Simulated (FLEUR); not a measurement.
# InPd (Pm-3m) in FLEUR: convergence with k mesh

Aim: find how far k mesh must go before the results for InPd settle, at PBEsol. This setting moves, with any that are tied to it; all else stays.

Everything below comes from runs of FLEUR MaX-R8.1 (later development tree). Logs are shortened: lines on timing, memory, paths and dates and some standing lists are left out, and cuts for length are marked.

**1. The structure**

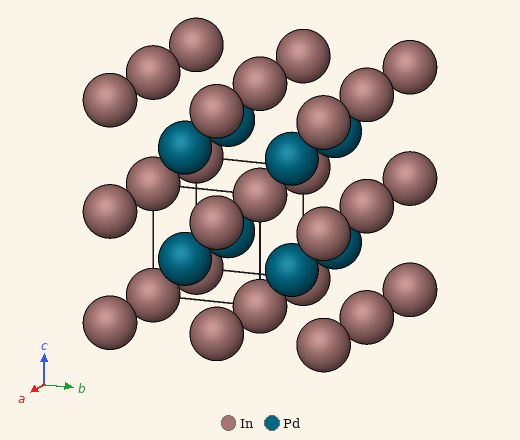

The structure, seen slightly off an axis (indium brown, palladium blue).

The cell comes from a database or a generator and needn't be the stable form of this composition.

**2. With k mesh 2 × 2 × 2**

inp.xml

```xml
<?xml version="1.0" encoding="UTF-8" standalone="no"?>
<fleurInput fleurInputVersion="0.39">
   <comment>
      InPd                                                                                                
   </comment>
   <calculationSetup>
      <cutoffs Kmax="4.21" Gmax="13.0" GmaxXC="13.0" numbands="0"/>
      <scfLoop itmax="60" minDistance="0.00001" maxIterBroyd="15" imix="Anderson" alpha="0.05" precondParam="0.0" spinf="2.0" sdNocoIR="T"/>
      <coreElectrons ctail="T" frcor="F" kcrel="0" coretail_lmax="0"/>
      <xcFunctional name="PBEs" relativisticCorrections="F"/>
      <magnetism jspins="1"/>
      <soc l_soc="F" theta="0.0" phi="0.0" spav="F"/>
      <expertModes spex="0" secvar="F"/>
      <geometryOptimization l_f="T" forcealpha="1.0" forcemix="BFGS" epsdisp="0.0005" epsforce="0.0002"/>
      <ldaU l_linMix="F" mixParam="0.05" spinf="1.0"/>
   </calculationSetup>
   <cell>
      <bzIntegration valenceElectrons="39.0" mode="hist" fermiSmearingEnergy="0.00183747">
         <kPointListSelection listName="default-1"/>
         <!-- k-points included here -->
         <xi:include xmlns:xi="http://www.w3.org/2001/XInclude" href="kpts.xml"> </xi:include>
      </bzIntegration>
      <!-- symmetry operations included here -->
      <xi:include xmlns:xi="http://www.w3.org/2001/XInclude" href="sym.xml"> </xi:include>
      <bulkLattice scale="1.0">
         <bravaisMatrix>
            <row-1>    6.1829661454471232     0.0000000000000000     0.0000000000000000</row-1>
            <row-2>    0.0000000000000000     6.1829661454471232     0.0000000000000000</row-2>
            <row-3>    0.0000000000000000     0.0000000000000000     6.1829661454471232</row-3>
         </bravaisMatrix>
      </bulkLattice>
   </cell>
   <atomSpecies>
      <species name="Indium (In)" element="In" atomicNumber="49">
         <mtSphere radius="2.33" gridPoints="777" logIncrement="0.017"/>
         <atomicCutoffs lmax="9" lnonsphr="9"/>
         <electronConfig flipSpins="F">
            <coreConfig>(1s1/2) (2s1/2) (2p1/2) (2p3/2) (3s1/2) (3p1/2) (3p3/2) (3d3/2) (3d5/2)</coreConfig>
            <valenceConfig>(4s1/2) (4p1/2) (4p3/2) (5s1/2) (4d3/2) (4d5/2) (5p1/2) (5p3/2)</valenceConfig>
            <stateOccupation state="(5p1/2)" spinUp="0.166667" spinDown="0.166667"/>
            <stateOccupation state="(5p3/2)" spinUp="0.333333" spinDown="0.333333"/>
         </electronConfig>
         <energyParameters s="5" p="5" d="4" f="4"/>
         <lo type="SCLO" l="0" n="4" eDeriv="0"/>
         <lo type="SCLO" l="1" n="4" eDeriv="0"/>
         <lo type="SCLO" l="1" n="4" eDeriv="1"/>
         <lo type="SCLO" l="2" n="4" eDeriv="2"/>
         <lo type="SCLO" l="3" n="4" eDeriv="2"/>
      </species>
      <species name="Palladium (Pd)" element="Pd" atomicNumber="46">
         <mtSphere radius="2.58" gridPoints="863" logIncrement="0.015"/>
         <atomicCutoffs lmax="10" lnonsphr="10"/>
         <electronConfig flipSpins="F">
            <coreConfig>(1s1/2) (2s1/2) (2p1/2) (2p3/2) (3s1/2) (3p1/2) (3p3/2) (3d3/2) (3d5/2)</coreConfig>
            <valenceConfig>(4s1/2) (4p1/2) (4p3/2) (5s1/2) (4d3/2) (4d5/2)</valenceConfig>
            <stateOccupation state="(5s1/2)" spinUp="0.500000" spinDown="0.500000"/>
            <stateOccupation state="(4d3/2)" spinUp="1.800000" spinDown="1.800000"/>
            <stateOccupation state="(4d5/2)" spinUp="2.700000" spinDown="2.700000"/>
         </electronConfig>
         <energyParameters s="5" p="5" d="4" f="4"/>
         <lo type="SCLO" l="0" n="4" eDeriv="0"/>
         <lo type="SCLO" l="1" n="4" eDeriv="0"/>
         <lo type="SCLO" l="1" n="4" eDeriv="1"/>
         <lo type="SCLO" l="2" n="4" eDeriv="2"/>
         <lo type="SCLO" l="3" n="4" eDeriv="2"/>
      </species>
   </atomSpecies>
   <atomGroups>
      <atomGroup species="Indium (In)">
         <relPos label="                   1">.0000000000 .0000000000 .0000000000</relPos>
         <force calculate="T" relaxXYZ="TTT"/>
      </atomGroup>
      <atomGroup species="Palladium (Pd)">
         <relPos label="                   2">1.000/2.000 1.000/2.000 1.000/2.000</relPos>
         <force calculate="T" relaxXYZ="TTT"/>
      </atomGroup>
   </atomGroups>
   <output dos="F" band="F" slice="F">
      <checks vchk="F" cdinf="F"/>
      <bandDOS minEnergy="-.5*Htr" maxEnergy="0.5*Htr" sigma="0.015" storeEVData="T"/>
      <vacuumDOS vacdos="F" integ="F" star="F" nstars="0" locx1="0.0" locy1="0.0" locx2="0.0" locy2="0.0" nstm="0" tworkf="0.0"/>
      <unfoldingBand unfoldBand="F" supercellX="1" supercellY="1" supercellZ="1"/>
      <plotting iplot="0" polar="F">
         <plot TwoD="T" vec1="  1.0  0.0  0.0" vec2="  0.0  1.0  0.0" vec3="  0.0  0.0  1.0" zero="  0.0  0.0  0.0" file="plot"/>
      </plotting>
      <chargeDensitySlicing numkpt="0" minEigenval="0.0" maxEigenval="0.0" nnne="0" pallst="F"/>
      <specialOutput eonly="F"/>
      <moessbauerParams electricFieldGradient="T" isomerShift="T" coreHyperfine="T" valenceHyperfine="T"/>
      <magneticCircularDichroism mcd="F" energyLo="-10.0" energyUp="0.0"/>
   </output>
  <!-- We include the file relax.xml here to enable relaxations (see documentation) -->
  <xi:include xmlns:xi="http://www.w3.org/2001/XInclude" href="relax.xml"> <xi:fallback/> </xi:include>
</fleurInput>
```

crystal.txt

```
InPd
&input cartesian=F /
3.2718847800  0.0000000000  0.0000000000
0.0000000000  3.2718847800  0.0000000000
0.0000000000  0.0000000000  3.2718847800
1.8897261246
1.0 1.0 1.0

2
49 0.0000000000  0.0000000000  0.0000000000
46 0.5000000000  0.5000000000  0.5000000000

&kpt div1=2 div2=2 div3=2 gamma=T /
```

Potentials or basis: all-electron, FLAPW.

Launch:

```bash
$ inpgen -f crystal.txt -profile fastHighL
$ # inp.xml edited to the form shown
$ fleur_MPI
```

Wall time 12 s (1 thread of Arm Neoverse V2, shared host); peak memory 0.07 GiB.

Results:

| Property | Result |
| --- | --- |
| Free energy | -297291.3253 eV |
| Valence electrons inside the program's atomic spheres | In 18.75; Pd 17.06 (radii In 2.33, Pd 2.58 bohr) |

**3. With k mesh 3 × 3 × 3**

inp.xml is that of step 2.

crystal.txt: that of step 2 with these lines changed.

```diff
@@ -12,2 +12,2 @@
 
-&kpt div1=2 div2=2 div3=2 gamma=T /
+&kpt div1=3 div2=3 div3=3 gamma=T /
```

Potentials or basis: all-electron, FLAPW.

Launch:

```bash
$ inpgen -f crystal.txt -profile fastHighL
$ # inp.xml edited to the form shown
$ fleur_MPI
```

Run time: 15 s. Hardware: 1 thread of Arm Neoverse V2, shared host; peak memory 0.07 GiB.

Results:

| Item | Value |
| --- | --- |
| Free energy | -297291.1179 eV |
| Valence electrons inside the program's atomic spheres | In 18.76; Pd 17.11 (radii In 2.33, Pd 2.58 bohr) |

**4. With k mesh 4 × 4 × 4**

inp.xml is that of step 3.

crystal.txt: that of step 3 with these lines changed.

```diff
@@ -12,2 +12,2 @@
 
-&kpt div1=3 div2=3 div3=3 gamma=T /
+&kpt div1=4 div2=4 div3=4 gamma=T /
```

Launch:

```bash
$ inpgen -f crystal.txt -profile fastHighL
$ # inp.xml edited to the form shown
$ fleur_MPI
```

Run time: 19 s. Hardware: 1 thread of Arm Neoverse V2, shared host; peak memory 0.07 GiB.

What came out:

| Quantity | Value |
| --- | --- |
| Free energy | -297291.3003 eV |
| Band gap on the k mesh | none (metal or under the smearing width) |
| Valence electrons inside the program's atomic spheres | In 18.76; Pd 17.13 (radii In 2.33, Pd 2.58 bohr) |

**5. With k mesh 6 × 6 × 6**

inp.xml is that of step 4.

crystal.txt: that of step 4 with these lines changed.

```diff
@@ -12,2 +12,2 @@
 
-&kpt div1=4 div2=4 div3=4 gamma=T /
+&kpt div1=6 div2=6 div3=6 gamma=T /
```

Launch:

```bash
$ inpgen -f crystal.txt -profile fastHighL
$ # inp.xml edited to the form shown
$ fleur_MPI
```

It took 35 s on 1 thread of Arm Neoverse V2, shared host; peak memory 0.07 GiB.

Results:

```
Free energy                                           : -297291.2816 eV
Band gap on the k mesh                                : none (metal or under the smearing width)
Valence electrons inside the program's atomic spheres : In 18.76; Pd 17.12 (radii In 2.33, Pd 2.58 bohr)
```

**6. With k mesh 7 × 7 × 7**

inp.xml is that of step 5.

crystal.txt: that of step 5 with these lines changed.

```diff
@@ -12,2 +12,2 @@
 
-&kpt div1=6 div2=6 div3=6 gamma=T /
+&kpt div1=7 div2=7 div3=7 gamma=T /
```

Potentials or basis: all-electron, FLAPW.

Launch:

```bash
$ inpgen -f crystal.txt -profile fastHighL
$ # inp.xml edited to the form shown
$ fleur_MPI
```

Run time: 31 s. Hardware: 1 thread of Arm Neoverse V2, shared host; peak memory 0.07 GiB.

Results:

| Item | Value |
| --- | --- |
| Free energy | -297291.3226 eV |
| Band gap on the k mesh | none (metal or under the smearing width) |
| Valence electrons inside the program's atomic spheres | In 18.76; Pd 17.12 (radii In 2.33, Pd 2.58 bohr) |

**7. With k mesh 8 × 8 × 8**

inp.xml is that of step 6.

crystal.txt: that of step 6 with these lines changed.

```diff
@@ -12,2 +12,2 @@
 
-&kpt div1=7 div2=7 div3=7 gamma=T /
+&kpt div1=8 div2=8 div3=8 gamma=T /
```

Launch:

```bash
$ inpgen -f crystal.txt -profile fastHighL
$ # inp.xml edited to the form shown
$ fleur_MPI
```

Run time: 48 s. Hardware: 1 thread of Arm Neoverse V2, shared host; peak memory 0.07 GiB.

What came out:

```
Free energy                                           : -297291.3101 eV
Band gap on the k mesh                                : none (metal or under the smearing width)
Valence electrons inside the program's atomic spheres : In 18.76; Pd 17.12 (radii In 2.33, Pd 2.58 bohr)
```

**8. With k mesh 10 × 10 × 10**

inp.xml is that of step 7.

crystal.txt: that of step 7 with these lines changed.

```diff
@@ -12,2 +12,2 @@
 
-&kpt div1=8 div2=8 div3=8 gamma=T /
+&kpt div1=10 div2=10 div3=10 gamma=T /
```

Launch:

```bash
$ inpgen -f crystal.txt -profile fastHighL
$ # inp.xml edited to the form shown
$ fleur_MPI
```

Wall time 77 s (1 thread of Arm Neoverse V2, shared host); peak memory 0.07 GiB.

Results:

| Item | Value |
| --- | --- |
| Free energy | -297291.3096 eV |
| Band gap on the k mesh | none (metal or under the smearing width) |
| Valence electrons inside the program's atomic spheres | In 18.76; Pd 17.12 (radii In 2.33, Pd 2.58 bohr) |

**9. With k mesh 12 × 12 × 12**

inp.xml is that of step 8.

crystal.txt: that of step 8 with these lines changed.

```diff
@@ -12,2 +12,2 @@
 
-&kpt div1=10 div2=10 div3=10 gamma=T /
+&kpt div1=12 div2=12 div3=12 gamma=T /
```

Potentials or basis: all-electron, FLAPW.

Launch:

```bash
$ inpgen -f crystal.txt -profile fastHighL
$ # inp.xml edited to the form shown
$ fleur_MPI
```

Log:

```text
Welcome to FLEUR        (www.flapw.de)
      MaX-Release 8.1          (www.max-centre.eu)

 ========== k-point set info ==========
 Selected k-point list: default-1
 k-point list type: mesh
 12 x 12 x 12
 Number of k points: 84

 ------------Calculation Setup---------------------------
 Number of MPI-tasks      :            1
 Number of PE/node        :            1
 Number of OMP-threads    :            1
 Most efficient MPI parallelization for:
           1           2           3           4           6           7          12          14          21          28          42          84
 Additional eigenvalue parallelization possible
 Number of basis functions:          378
 Approximate size of matrices (H+S) per k-point:         0.002 GB
 --------------------------------------------------------
 Iteration:     1   Distance:       7.65782529 me/bohr^3
 Iteration:     2   Distance:       6.84059671 me/bohr^3
 Iteration:     3   Distance:       3.39640753 me/bohr^3
 Iteration:     4   Distance:       1.82608838 me/bohr^3
 Iteration:     5   Distance:       0.61800916 me/bohr^3
 Iteration:     6   Distance:       0.29774615 me/bohr^3
 Iteration:     7   Distance:       0.10102774 me/bohr^3
 Iteration:     8   Distance:       0.06969304 me/bohr^3
 Iteration:     9   Distance:       0.01179225 me/bohr^3
 Iteration:    10   Distance:       0.01557498 me/bohr^3
 Iteration:    11   Distance:       0.00093015 me/bohr^3
 Iteration:    12   Distance:       0.00155353 me/bohr^3
 Iteration:    13   Distance:       0.00011945 me/bohr^3
 Iteration:    14   Distance:       0.00002028 me/bohr^3
 Iteration:    15   Distance:       0.00000699 me/bohr^3

 ********************************************************************
 Run finished successfully
 Stop message:
   Structural relaxation: Done
 ********************************************************************
```

out.xml (last iteration):

```text
<iteration numberForCurrentRun="   16" overallNumber="   16">
         <energyParameters units="Htr">
            <atomicEP atomType="1" spin="1" branch="5s" branchLowest="-3.84" branchHighest="1.55" value="0.1230476773"/>
            <atomicEP atomType="1" spin="1" branch="5p" branchLowest="-2.31" branchHighest="2.30" value="0.2898071431"/>
            <atomicEP atomType="1" spin="1" branch="4d" branchLowest="-15.34" branchHighest="-0.03" value="-0.1337252148"/>
[... 133 lines left out ...]
         <totalForcesOnRepresentativeAtoms units="Htr/bohr">
            <forceTotal atomType="1" x="0.000000" y="0.000000" z="0.000000" F_x="0.00000000" F_y="0.00000000" F_z="0.00000000"/>
            <forceTotal atomType="2" x="3.091483" y="3.091483" z="3.091483" F_x="0.00000000" F_y="0.00000000" F_z="0.00000000"/>
         </totalForcesOnRepresentativeAtoms>
      </iteration>
```

It took 1.9 min on 1 thread of Arm Neoverse V2, shared host; peak memory 0.07 GiB.

Results:

- Free energy: -297291.3082 eV
- Band gap on the k mesh: none (metal or under the smearing width)
- Valence electrons inside the program's atomic spheres: In 18.76; Pd 17.12 (radii In 2.33, Pd 2.58 bohr)

**10. Summary**

```tsv
k mesh	energy less the tightest run, at zero smearing (meV/atom)	SCF cycles	CPU time (s)	peak memory (GiB)
2 × 2 × 2	-10.05	15	12	0.07
3 × 3 × 3	93.64	18	15	0.07
4 × 4 × 4	6.25	15	19	0.07
6 × 6 × 6	13.33	17	35	0.07
7 × 7 × 7	-6.91	15	31	0.07
8 × 8 × 8	0.07	15	48	0.07
10 × 10 × 10	-0.31	16	77	0.07
12 × 12 × 12	0.00	16	110	0.07
```

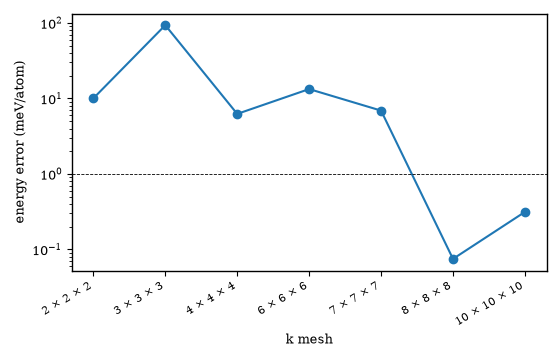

Size of the energy error against the tightest run, which is left out; errors under 0.01 meV/atom are drawn at 0.01, and the dashed line marks 1 meV/atom.

Against the tightest run, the energy stays within 1 meV/atom from 8 × 8 × 8 on. Meshes of other sizes hit other points, so gaps and Fermi surfaces needn't settle smoothly. The tightest run that finished is the yardstick and may itself not be fully converged.
